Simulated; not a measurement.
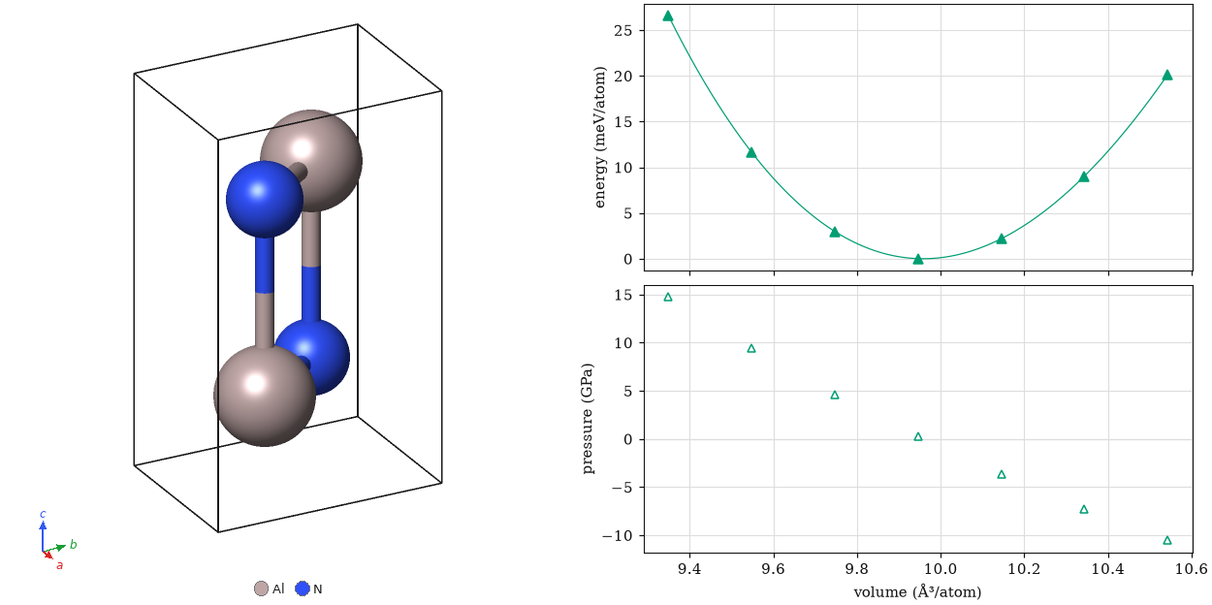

The figure shows the energy and pressure against volume for AlN, space group P6_3/mmc (No. 194). The conventional cell is drawn beside the plot.

Cell as given: a = 3.312 Å, b = 3.312 Å, c = 4.188 Å, α = 90.00°, β = 90.00°, γ = 120.00°; 4 atoms.

Method: all-electron LAPW DFT, no spin polarisation; energies at scaled volumes of the given cell, shape and fractions fixed, counted from the fit's minimum, third-order Birch-Murnaghan fit. Level: PBE.

- k mesh: 9×9×7
- occupations: Fermi–Dirac
- smearing width: 0.05 eV
- potentials: all electron LAPW, scalar relativistic
- program settings: basis error eV/atom 0.001

Give the values behind the plot as a table.

| volume (Å³/atom) | energy (meV/atom) | pressure (GPa) |
| --- | --- | --- |
| 9.35 | 26.57 | 14.73 |
| 9.55 | 11.63 | 9.42 |
| 9.75 | 2.98 | 4.61 |
| 9.95 | 0.01 | 0.25 |
| 10.14 | 2.19 | −3.69 |
| 10.34 | 9.04 | −7.27 |
| 10.54 | 20.11 | −10.51 |

Caveats: shape and atomic fractions are frozen while scaling, which makes layered, chain and framework solids too stiff.

Timing: the PBE equation of state behind this (4 atoms in its input) took 63 s of wall time on 2 threads of Intel Xeon Platinum 8259CL (Skylake/Cascade Lake). The host was shared, and the program was a development build.
